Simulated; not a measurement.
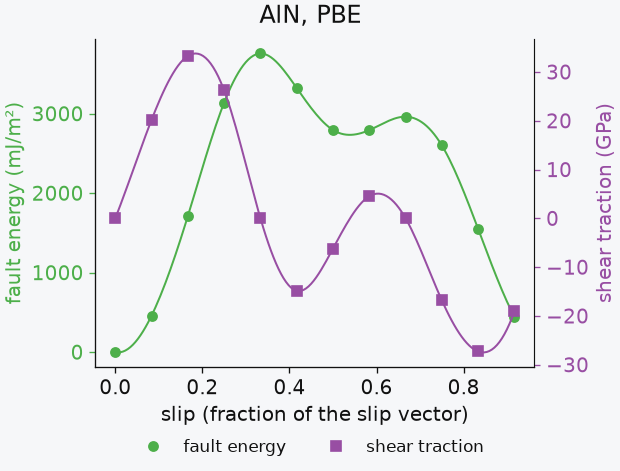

Caption: Fault energy and shear traction against slip for AlN, space group P6_3mc (No. 186).

The highest fault energy among the points, a lower bound to the barrier to rigid slip along this vector, is 3760 mJ/m² at slip 0.333; a local minimum shows at slip 0.583, which may mark a metastable fault. The shear traction goes from 0.00 GPa at slip 0.0000 to −19.03 GPa at 0.9167, not monotonically, with a high of 33.28 GPa at 0.1667 and a low of −27.29 GPa at 0.8333. The spacing at cut is 1.92 Å.

Computed with an electronic-structure code: rigid slide of a crystal across a plane by tilting cell vector c, one fault a cell, unrelaxed, by plane-wave density functional theory with PAW datasets, free energies less that of the undisturbed cell; scalar-relativistic. Level: PBE, no spin polarisation.

| setting | value |
| --- | --- |
| wave cutoff | 420 eV |
| k mesh | 8×8×3 |
| occupations | Gaussian |
| smearing width | 0.05 eV |
| k shift | (0, 0, 0) (mesh steps) |
| start | as given |
| height of the cut | 0 (fraction of cell vector c) |
| slip vector | (1, 1) (multiples of cell vectors a and b) |

The given structure:
```yaml
crystal:
  lattice:
    - [-3.11100, 0.00000, 0.00000]
    - [-1.55550, -2.69421, 0.00000]
    - [0.00000, 0.00000, 9.95600]
  atoms:
    - { symbol: Al, position: [0.33333, 0.33333, 0.90375] }
    - { symbol: Al, position: [0.33333, 0.33333, 0.40375] }
    - { symbol: Al, position: [0.66667, 0.66667, 0.15375] }
    - { symbol: Al, position: [0.66667, 0.66667, 0.65375] }
    - { symbol: N, position: [0.33333, 0.33333, 0.09625] }
    - { symbol: N, position: [0.33333, 0.33333, 0.59625] }
    - { symbol: N, position: [0.66667, 0.66667, 0.34625] }
    - { symbol: N, position: [0.66667, 0.66667, 0.84625] }
```

Keep in mind: odd k mesh can miss points on the zone edge; reference crystal is not relaxed.

Cost: 12 of the runs behind this (PBE single point; inputs of 8 atoms) took 0.88 to 1.9 s of wall time each (median 1.6 s), on 2 threads of AMD EPYC 9R45 (Zen 5). Launch command: `dft run input.yaml --threads 2 --pin off --max-ram 5120MiB --backend cpu --events-out ev --progress --plain --runs-dir out`. The hosts were shared with other jobs. The program was a development build.
